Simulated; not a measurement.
# LaS (slab): what the fields show

Input

```
crystal:
  lattice:
    - [4.0785460588, 0.0, 0.0]
    - [0.0, 4.0785460588, 0.0]
    - [0.0, 0.0, 26.5358703021]
  atoms:
    - { symbol: La, position: [0.5, 0.5, 0.2826362925] }
    - { symbol: S, position: [0.0, 0.0, 0.2826362925] }
    - { symbol: La, position: [0.0, 0.0, 0.3913181462] }
    - { symbol: S, position: [0.5, 0.5, 0.3913181462] }
    - { symbol: La, position: [0.5, 0.5, 0.5] }
    - { symbol: S, position: [0.0, 0.0, 0.5] }
    - { symbol: La, position: [0.0, 0.0, 0.6086818538] }
    - { symbol: S, position: [0.5, 0.5, 0.6086818538] }
    - { symbol: La, position: [0.5, 0.5, 0.7173637075] }
    - { symbol: S, position: [0.0, 0.0, 0.7173637075] }
basis:
  ecutwfc: 420
kpoints:
  mp_grid: { grid: [9, 9, 1] }
hamiltonian:
  xc: lda
scf:
  occupations: { method: gaussian, width: 0.1 }
output:
  forces: true
  stress: true
  eigenvalues: true
  write_density: true
  write_potential: true
  elf: true
  volumetric_format: npy
efield:
  axis: 3
  dipole_correction: true
```

Command:

```sh
dft run input.yaml --threads 1 --pin off --max-ram 2560MiB --backend cpu --events-out ev --progress --plain --runs-dir out
```

Not relaxed (largest force component 1.1 eV/Å); computed without spin polarisation.

All numbers below come from DFT LDA, scalar-relativistic, plane waves, PAW.

The density is the valence pseudo-density of a PAW calculation; it isn't the true density close to the nuclei.

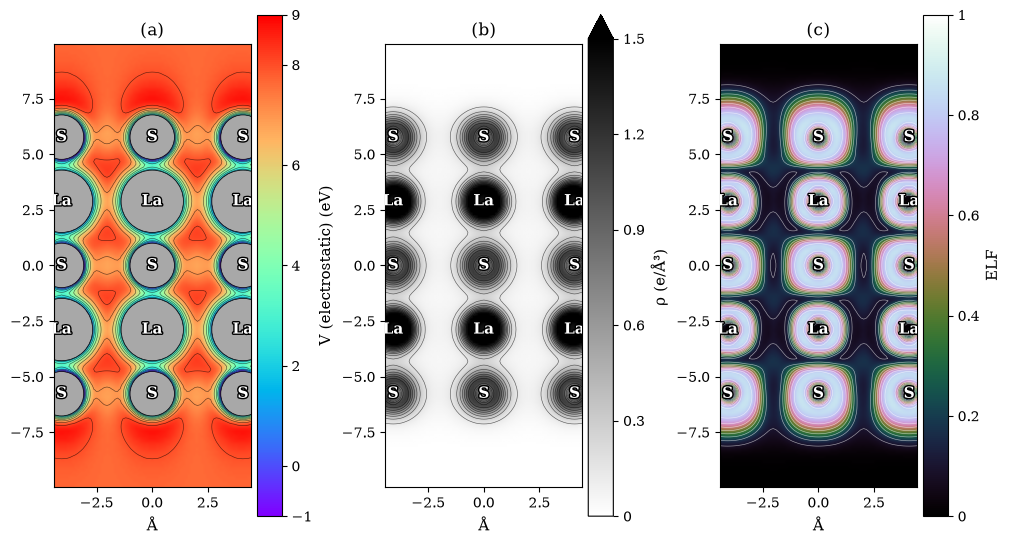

Figure 1. (a) electrostatic potential energy of an electron; (b) valence charge density (pseudo); (c) ELF on the (100) plane of the calculation cell, a cut from vacuum to vacuum. Grey discs cover the atomic cores in the potential map.

Question: What do the fields say about this system?

Answer:
- The plane passes through S and La nuclei.
- La–S (2.88 Å): the density is about 0.26 e/Å³ at the midpoint; the ELF peaks at about 0.85 in the valence shell of S, 0.9 Å from its nucleus, and drops to about 0.15 between the two atoms: no localised pair shows between them.
- The density dies away to nearly zero in the vacuum.
- The features right at La lie inside the PAW spheres, where the map follows smoothed inner orbitals and isn't to be read closely.

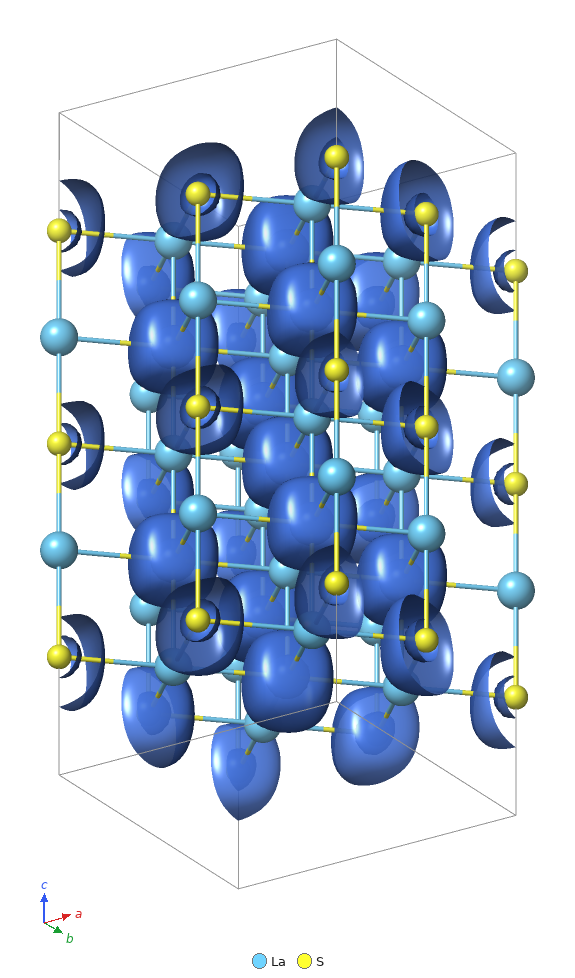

Figure 2. Isosurface of the ELF at 0.7 (blue), seen at an oblique angle. Core shells and regions of very low density are left out. Sticks mark near contacts.

Question: What do the ELF domains correspond to?

Answer: At this value the surface marks out five regions wrapped around S (the valence shell of each), counted in one cell of 10 atoms. Counts are for one cell; the picture repeats the cell along the surface.

Question: Does the calculation make it a metal, or give it a gap?

Answer: It has no gap at the Fermi level at this level of theory.

The LDA single point behind this (10 atoms in its input) needed 73 s (wall time) on one thread of Arm Neoverse V1, with a peak memory of 0.61 GiB. The host was shared, so the time is rough. The program was a development build.
